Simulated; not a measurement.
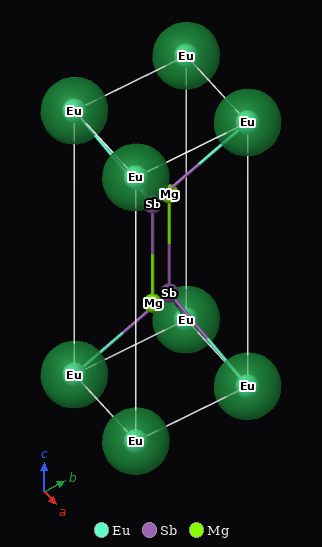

EuMg$_{2}$Sb$_{2}$. Isosurfaces of the spin density (up minus down) at +0.2 (green) and −0.2 e/Å³ (red), seen at an oblique angle. Sticks mark near contacts.

Space group P-3m1; no Hubbard U on the f states and no spin–orbit coupling; spin-polarised.

All numbers below come from Kohn-Sham DFT of a periodic cell, BLYP, built-in PAW.

The density is the valence pseudo-density of a PAW calculation; it isn't the true density close to the nuclei.

Q: Describe the spin distribution.

A: The spin density sits on Eu: +6.9 μB in one cell of 5 atoms: parallel moments, as they must be, since the calculation's own cell holds one magnetic site. The cell of the calculation (5 atoms) carries 7.0 μB of net spin moment. Only one sign reaches the isovalue.

The BLYP cell relaxation behind this (5 atoms in its input) took 16 s (wall time) on 2 threads of AMD EPYC 9R45 (Zen 5), with a peak memory of 0.78 GiB. The host was shared, so the time is rough. The program was a development build.
